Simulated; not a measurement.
```cif
data_structure
_symmetry_space_group_name_H-M 'P 1'
_symmetry_Int_Tables_number 1
_cell_length_a 6.5850
_cell_length_b 6.5850
_cell_length_c 4.6563
_cell_angle_alpha 90.000
_cell_angle_beta 135.000
_cell_angle_gamma 90.000
_cell_volume 142.77
loop_
_atom_site_label
_atom_site_type_symbol
_atom_site_fract_x
_atom_site_fract_y
_atom_site_fract_z
_atom_site_occupancy
K1 K 0.56834 0.50000 0.09112 1
K2 K 0.06834 0.00000 0.09112 1
Br1 Br 0.50000 0.00000 0.00000 1
Br2 Br 0.00000 0.50000 0.00000 1
```

Space group Cm; changed on purpose from its base cell (atom 1 (K) moved by (-0.300, -0.150) A along y and z); not relaxed (largest force 0.5 eV/Å).

Method: DFT PBE, scalar-relativistic, plane waves, PAW.

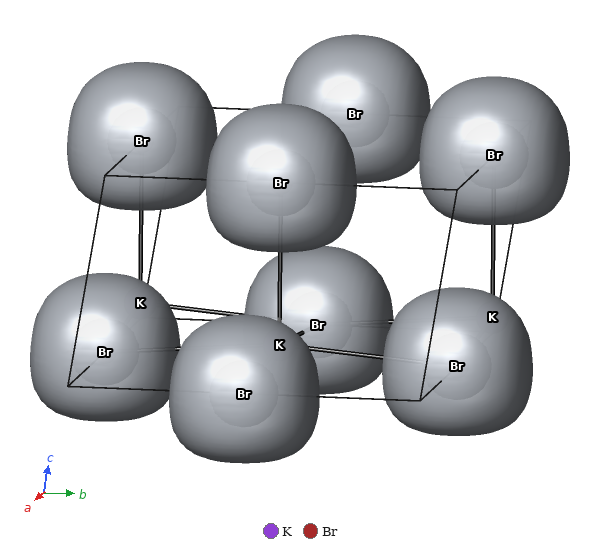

KBr. Isosurface of the electron localisation function at 0.7 (grey), seen at an oblique angle. Core shells and regions of very low density are left out. Sticks mark near contacts.

Core electrons are frozen (PAW), and the valence fields are smoothed inside the atomic spheres.

Question: What do the ELF domains correspond to?

Answer: At this value the surface marks out two regions wrapped around Br (the valence shell of each), counted in one cell of 4 atoms. Regions shared between cells count once.

Values along some short contacts:
K–Br (3.00 Å): the ELF is about 0.15 at the midpoint (a closed-shell, largely ionic contact). K–Br (3.16 Å): the ELF is about 0.15 at the midpoint: a largely ionic contact.

The PBE single point behind this (2 atoms in its input) took 9.7 s of wall time on one thread (processor not recorded). Command: `dft run input.yaml --threads 1 --pin off --max-ram 1228MiB --backend cpu --events-out ev --progress --plain --runs-dir out`. The program was a development build.
